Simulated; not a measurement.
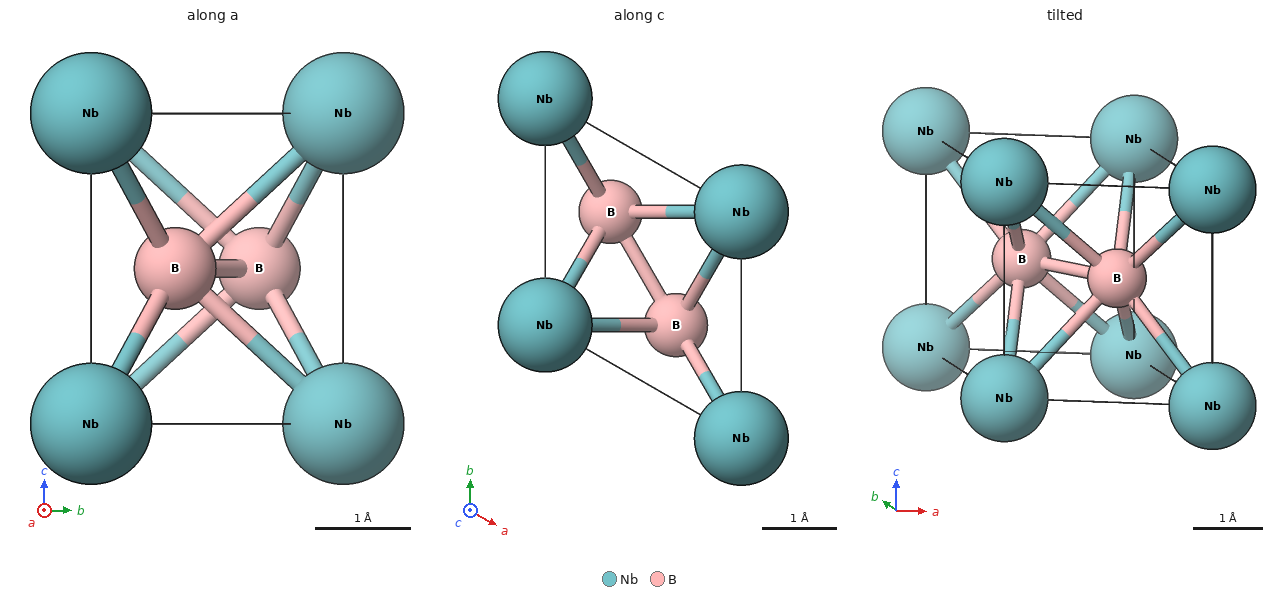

A ball-and-stick rendering, viewed along the a axis, along the c axis and slightly off an axis. Lines trace the edges of the conventional unit cell.

Size of the cell: a = 3.07 Å, b = 3.07 Å, c = 3.28 Å, α = 90.00°, β = 90.00°, γ = 120.00°.

> Work out the formula from the picture.

NbB₂. The cell holds 1 Nb, 2 B, counting shared atoms by their share.

> What is the Hermann-Mauguin symbol of the space group?

P6/mmm (No. 191), with Nb on 1a and B on 2d.

> Give the prototype.

AlB₂ type.

> What kind of network do the bonds form?

The bonds build a three-dimensional framework.

Starting structure: a structure as deposited in the Crystallography Open Database. Earlier steps of the study may have refined or changed the cell and positions. A calculation with the program used it as input.

The LDA phonon run behind this took 45 s of wall time on one thread of Intel Xeon 6975P-C (Granite Rapids), with a peak memory of 1.1 GiB. The host was shared, so the time is rough. The program was a development build.
